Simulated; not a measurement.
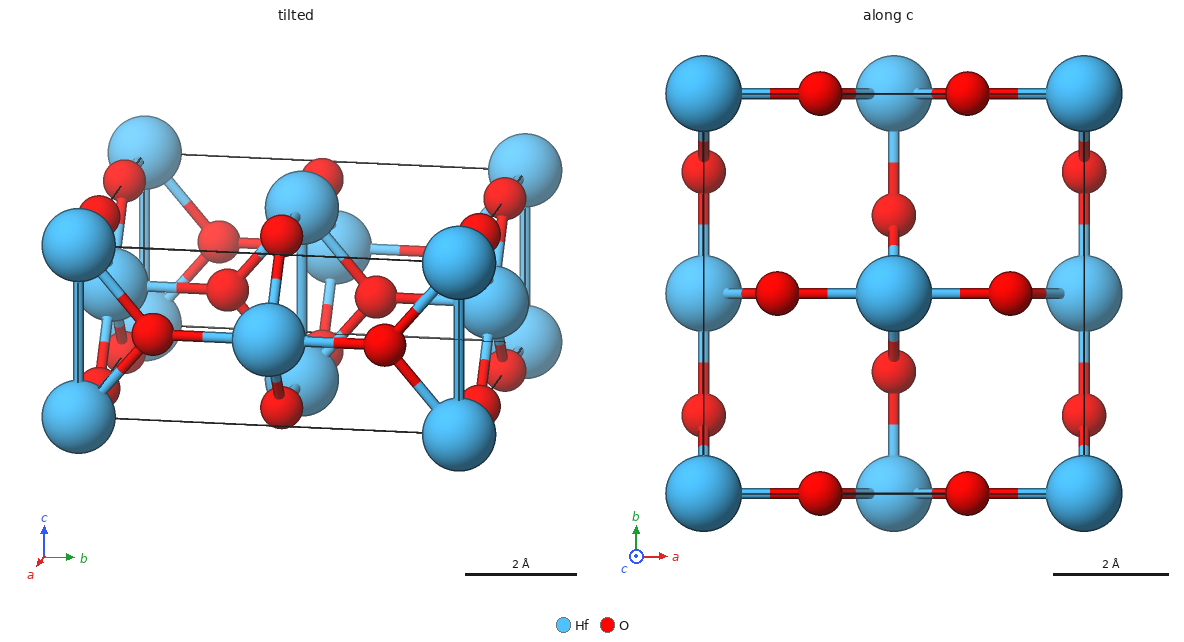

Ball-and-stick representation of a periodic structure, projected slightly off an axis and along the c axis. The lines enclose the conventional unit cell; boundary atoms appear with their images.

HfO$_{2}$, space group Cmmm (No. 65), a = 6.671 Å, b = 7.014 Å, c = 3.220 Å, α = 90.00°, β = 90.00°, γ = 90.00°. Its origin is a structure listed in the Materials Project. The cell was then strained or its atoms displaced on purpose. An electronic-structure calculation with the program was run on it.

This one geometry was computed with an electronic-structure code (DFT, plane waves, PAW) at three levels of theory: HSE06, PBE and r2SCAN. It was relaxed with r2SCAN and then strained.

Which level gives the highest pressure at this volume, and what does that say about its equilibrium volume?

Answer. Highest: PBE (5.7 GPa), which points to the largest equilibrium volume. Lowest, with the smallest volume: HSE06 (1.1 GPa) and r2SCAN (0.7 GPa). Levels within 0.5 GPa of each other can't be told apart.

How does the band gap change with the level of theory?

Answer. PBE: a gap of 3.96 eV, direct; r2SCAN: a gap of 4.51 eV, direct; HSE06: a gap of 5.61 eV, direct.

Collect the results in a table.

Answer.
| level | cutoff (eV) | k-mesh of the run's cell | gap (eV) | pressure (GPa) |
| --- | --- | --- | --- | --- |
| HSE06 | 420 | 4×4×4 | 5.61 | 1.1 |
| PBE | 420 | 6×6×8 | 3.96 | 5.7 |
| r2SCAN | 500 | 6×6×8 | 4.51 | 0.7 |

Gaps are taken on the k-mesh, the band path or extra points of each run.

Wall times with 6 atoms in the input: PBE single point, 1.4 s; r2SCAN single point, 2.9 s; HSE06 single point, 27 s. They ran on 4 threads of AMD EPYC 9R45 (Zen 5). Launch command: `dft run input.yaml --threads 4 --pin off --max-ram 4608MiB --backend cpu --events-out ev --progress --plain --runs-dir out`. The times give a sense of scale, and aren't a controlled comparison. The hosts were shared, so the times are rough. The program was a development build.
